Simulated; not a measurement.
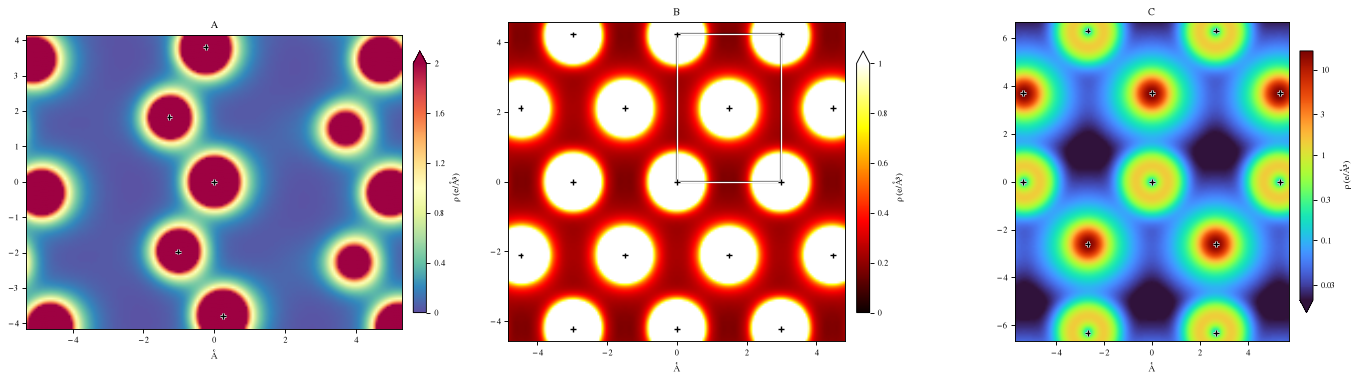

The valence electron density of 3 systems, each on a plane through atoms (crosses mark nuclei in the plane).

These are results of DFT r2SCAN, scalar-relativistic, plane waves, PAW, not measurements.

System 1: BaSn, the (001) plane of the conventional cell. Space group Cmcm.

```xyz
8
Lattice="5.3695 0.0000 0.0000 0.0000 12.6365 0.0000 0.0000 0.0000 4.7120" Properties=species:S:1:pos:R:3 pbc="T T T"
Ba    0.0000    1.6987    1.1780
Ba    2.6848    8.0170    1.1780
Ba    0.0000   10.9378    3.5340
Ba    2.6848    4.6195    3.5340
Sn    0.0000    5.4015    1.1780
Sn    2.6848   11.7197    1.1780
Sn    0.0000    7.2350    3.5340
Sn    2.6848    0.9168    3.5340
```

System 2: SnO, the (11̄0) plane of the conventional cell. Space group C2/m; not relaxed (largest force 0.5 eV/Å).

```
Sn O
1.0
     5.38489    0.00000    0.00000
     0.00000    5.38507    0.00000
    -0.89766    0.00000    9.87555
Sn O
8 8
Cartesian
  3.5895 0.0000 3.6161
  0.8970 2.6925 3.6161
  3.5895 5.3843 8.5539
  0.8970 2.6917 8.5539
  3.5895 2.6917 6.2594
  0.8970 5.3843 6.2594
  3.5895 2.6925 1.3216
  0.8970 0.0000 1.3216
  2.2432 4.0379 7.4067
  -0.4492 1.3454 7.4067
  4.9357 1.3464 2.4689
  2.2432 4.0389 2.4689
  2.2432 1.3454 7.4067
  -0.4492 4.0379 7.4067
  4.9357 4.0389 2.4689
  2.2432 1.3464 2.4689
```

System 3: TiNi, the (011̄) plane of the conventional cell. Space group Pm-3m; the program warned that a starting moment wasn't kept; spin-polarised, but the moments vanished.

```cif
data_structure
_symmetry_space_group_name_H-M 'P 1'
_symmetry_Int_Tables_number 1
_cell_length_a 2.9888
_cell_length_b 2.9888
_cell_length_c 2.9888
_cell_angle_alpha 90.000
_cell_angle_beta 90.000
_cell_angle_gamma 90.000
_cell_volume 26.70
loop_
_atom_site_label
_atom_site_type_symbol
_atom_site_fract_x
_atom_site_fract_y
_atom_site_fract_z
_atom_site_occupancy
Ti1 Ti 0.50000 0.50000 0.50000 1
Ni1 Ni 0.00000 0.00000 0.00000 1
```

> Which map belongs to which system?

Panel A is system 2, SnO: the plane holds Sn and O. Sn–O (2.22 Å): the density is about 0.46 e/Å³ at the midpoint. Panel B is system 3, TiNi: the plane holds Ti and Ni. Ti–Ni (2.59 Å): ρ is about 0.28 e/Å³ halfway. Panel C is system 1, BaSn: the plane holds Ba and Sn.

Wall times: r2SCAN single point (8 atoms), 31 s on 2 threads; r2SCAN cell relaxation (2 runs, 2 to 4 atoms), 2 to 5.3 min each on one thread. They ran on various AMD EPYC and Arm Neoverse processors. Launch command of the longest: `dft run input.yaml --threads 1 --pin off --max-ram 2560MiB --backend cpu --events-out ev --progress --plain --runs-dir out`. This isn't a like-for-like benchmark. The hosts were shared, so the times are rough. The program was a development build.
